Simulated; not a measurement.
# A series of single points on ZrSe₂

System: ZrSe₂ (P-3m1, 3 atoms in the cell).
Method: DFT PBE+D3(BJ), scalar-relativistic, plane waves, PAW, PAW set soft_1, no spin polarisation.

The 7 runs differ only in the geometry, by a strain of the cell at fixed fractional positions. Against run 4, the strain is εzz = η. The structure derives from an entry of the Crystallography Open Database.

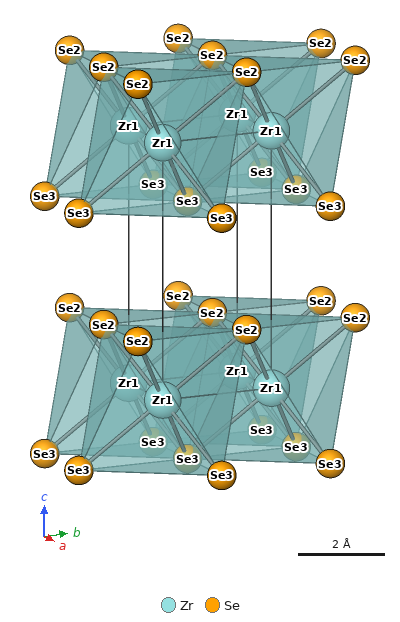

Figure 1. The structure of run 4 (polyhedral view of the cell of the calculation, seen slightly off an axis; polyhedra are completed across the faces of the cell; atoms are numbered from 1 in the order of the input).

**Input of run 4**
```yaml
crystal:
  lattice:
    - [3.4746, 0.0, 0.0]
    - [-1.7373, 3.009091868, 0.0]
    - [0.0, 0.0, 6.0352753957]
  atoms:
    - { symbol: Zr, position: [0.0, 0.0, 0.0] }
    - { symbol: Se, position: [0.3333333333, 0.6666666667, 0.2648050718] }
    - { symbol: Se, position: [0.6666666667, 0.3333333333, 0.7351949282] }
basis:
  ecutwfc: 420
kpoints:
  mp_grid: { grid: [12, 12, 8] }
hamiltonian:
  xc: pbe
  pseudopotentials: { kind: paw, paw: { folder: soft_1 } }
  dispersion: d3bj
scf:
  occupations: { method: gaussian, width: 0.15 }
output:
  forces: true
  stress: true
  eigenvalues: true
```

Command:
```bash
dft run input.yaml --threads 1 --pin off --max-ram 2048MiB --backend cpu --events-out ev --progress --plain --runs-dir out
```

Run 6 differs from it as follows:
```diff
-    - [0.0, 0.0, 6.0352753957]
+    - [0.0, 0.0, 6.6147]
```

**Results, with one run withheld**

```tsv
run	strain parameter η (%)	free energy per atom, from the lowest run given (meV)	pressure (GPa)
1	−14.3999	615.70	46.05
2	−9.5998	345.83	33.86
3	−4.7997	162.56	24.08
4	0.0000	51.18	16.16
5	4.8005	0.00	9.67
6	9.6006	?	?
7	14.4007	46.19	0.08
```

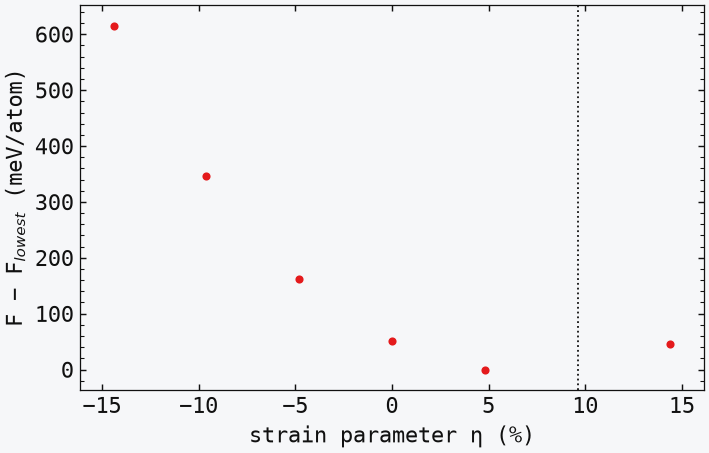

Figure 2. Free energy per atom of the runs given; the dotted line marks run 6.

Estimate the energy of run 6 from the others.

A cubic polynomial in the coordinate, fitted to the 6 runs given, misses them by at most 1.04 meV per atom. With x = η + 1.5997, it reads F = 80.108 − 20.878 x + 1.4295 x² − 0.016097 x³ (meV per atom). At run 6 it gives 2.98 meV per atom, and the run itself gives 0.68. The fit has its minimum at η = 6.9325 %. So low a polynomial doesn't follow these energies more closely.

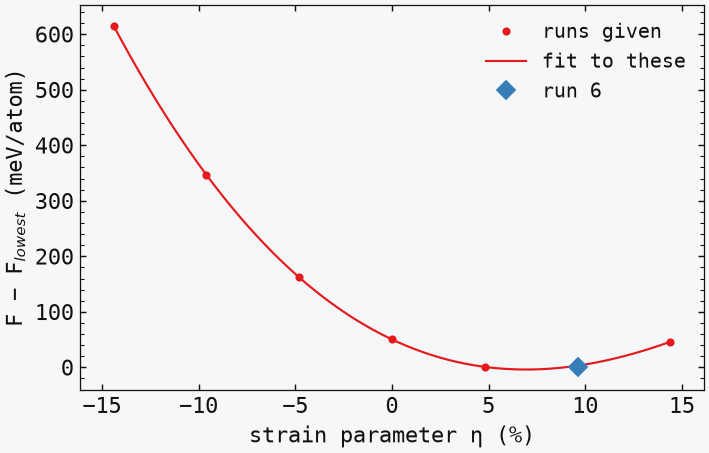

Figure 3. The fit and the withheld run.

**Output, shortened to warnings, some set-up lines, iterations and results (run 6)**
```
Basis set: ecut = 420 eV, 1349 PW (Γ), exchange–correlation on 48×48×90 points (8 copies of the dense FFT grid, shifted against one another)
Symmetry: 12 space group operations
k-points: 131 of 1152
Initial density: superposition of atomic densities (chi_scale 0.1, normalization cell, long waves kept (reshape's long-wave potential 0.16 eV rms))
[...]
SCF iter   1: F=—  HF=-15133.318173 eV  |F-HF|=—  |Δ(HF+E_count)|=         —  Δρ=1.24e-1  dr2=5.18e1  ethr=3.10e-3  ⟨swp⟩=5.9  Hψ=15340  notcnv=0
SCF iter   2: F=—  HF=-15128.800600 eV  |F-HF|=—  |Δ(HF+E_count)|=    4.52e0  Δρ=7.05e-2  dr2=1.27e1  ethr=3.10e-3  ⟨swp⟩=4.1  Hψ=9804  notcnv=0  defer=36
SCF iter   3: F=—  HF=-15126.955137 eV  |F-HF|=—  |Δ(HF+E_count)|=    1.85e0  Δρ=1.74e-2  dr2=3.89e-1  ethr=3.10e-3  ⟨swp⟩=4.1  Hψ=8164  notcnv=0  defer=89
SCF iter   4: F=—  HF=-15126.920466 eV  |F-HF|=—  |Δ(HF+E_count)|=   3.47e-2  Δρ=5.54e-3  dr2=3.22e-2  ethr=8.84e-4  ⟨swp⟩=2.1  Hψ=4818  notcnv=0  defer=96
SCF iter   5: F=—  HF=-15126.920208 eV  |F-HF|=—  |Δ(HF+E_count)|=   2.58e-4  Δρ=1.35e-3  dr2=3.33e-3  ethr=7.32e-5  ⟨swp⟩=2.0  Hψ=4441  notcnv=0  defer=95
SCF iter   6: F=—  HF=-15126.920443 eV  |F-HF|=—  |Δ(HF+E_count)|=   2.35e-4  Δρ=3.61e-4  dr2=1.15e-4  ethr=7.57e-6  ⟨swp⟩=2.0  Hψ=4195  notcnv=0  defer=95
SCF iter   7: F=—  HF=-15126.920489 eV  |F-HF|=—  |Δ(HF+E_count)|=   4.57e-5  Δρ=4.98e-5  dr2=1.56e-6  ethr=2.61e-7  ⟨swp⟩=2.0  Hψ=5033  notcnv=0  defer=95
SCF iter   8: F=—  HF=-15126.920483 eV  |F-HF|=—  |Δ(HF+E_count)|=   6.67e-6  Δρ=2.07e-5  dr2=6.27e-7  ethr=2.27e-10  ⟨swp⟩=10.4  Hψ=20409  notcnv=0
SCF iter   9: F=-15126.920482 eV  HF=-15126.920482 eV  |F-HF|=8.58e-8  |Δ(HF+E_count)|=   1.52e-7  Δρ=7.88e-6  dr2=4.64e-8  ethr=2.27e-10  ⟨swp⟩=3.7  Hψ=16740  notcnv=0
SCF 1 converged in 9 iterations: F = -15126.920482 eV  dr2 = 4.64e-8
SCF converged after 9 iterations
Free energy (F): -15126.920482 eV
Harris-Foulkes:  -15126.920482 eV  (|F-HF|=8.58e-8)
Internal energy: -15126.913687 eV  (E = F + TS)
E sigma→0 (E₀):  -15126.917085 eV
Entropy (-TS):   -0.006795 eV (-2.265 meV/atom)
Fermi energy:    10.035368 eV
--- Per-component energies (eV) ---
  E_band       = -842.415737
  E_kinetic    = 541.720407
  E_local      = -5960.956178  (includes V_loc(G=0)·N_el)
  E_nonlocal   = -635.292171
  E_hartree    = 3024.575074
  E_xc         = -327.511382
  E_vxc        = -367.000027  (∫ρ·V_xc dr)
  E_paw        = -7223.655248  (= ΣΔE_a)
  E_vpaw       = -470.039379  (= ΣTr[D̂ρ^β])
  E_aug_tail   = -0.000787  (compensation charges beyond the density's cutoff)
  E_ewald      = -4544.512650
  E_disp       = -1.280753  (pairwise vdW)
  E_smearing   = -0.006795  (= −TS)
  E_closure    = -0.000000  (closes the sum)
  Σ components = -15126.920482   (vs F -15126.920482, Δ=0.00e0)
--- Forces (eV/Å), atoms counted from 1 ---
  atom   1  Zr    -0.00000000     0.00000000     0.00000000
  atom   2  Se    -0.00000000    -0.00000000    -0.18631916
  atom   3  Se     0.00000000     0.00000000     0.18631916
  max |Σ_I F_I| component: 2.89e-19 eV/Å
--- Stress (GPa, compression-positive) ---
        8.510767      -0.000000       0.000000
        0.000000       8.510767      -0.000000
        0.000000       0.000000      -3.874837
  P = ⅓ Tr σ = 4.3822 GPa (43.822 kbar)
```

Run times: 7 timed runs behind this (PBE+D3(BJ) single point; inputs of 3 atoms) took 7.8 to 10 s of wall time each (median 9.4 s), on one thread of Intel Xeon Platinum 8488C (Sapphire Rapids). The hosts were shared with other jobs. The program was a development build.
